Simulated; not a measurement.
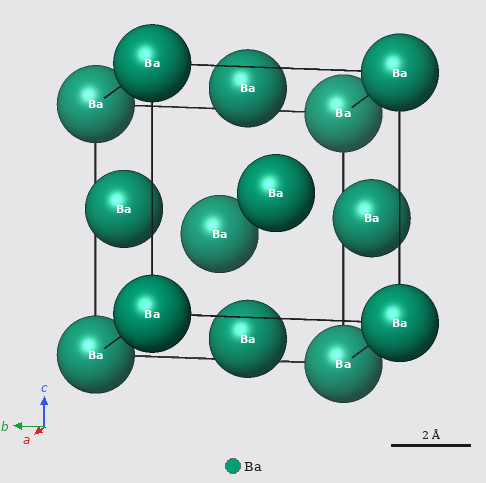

This spheres-only model is shown from a general direction. Lines trace the edges of the conventional unit cell. Cell: a = 6.465 Å, b = 6.465 Å, c = 6.465 Å, α = 90.00°, β = 90.00°, γ = 90.00°.

- The element is barium.
- Space group Fm-3m (No. 225), lattice face-centred cubic.
- This arrangement goes by the name face-centred cubic (Cu type).
- The cell holds four atoms.
- Ba is linked to twelve Ba in a cuboctahedral arrangement at about 4.6 Å.

Its origin is a structure listed in the Materials Project. Earlier steps of the study may have refined or changed the cell and positions. A calculation with the program used it as input.

Timing: the run behind this took 9.1 s of wall time on one thread (processor not recorded). The program was a development build.
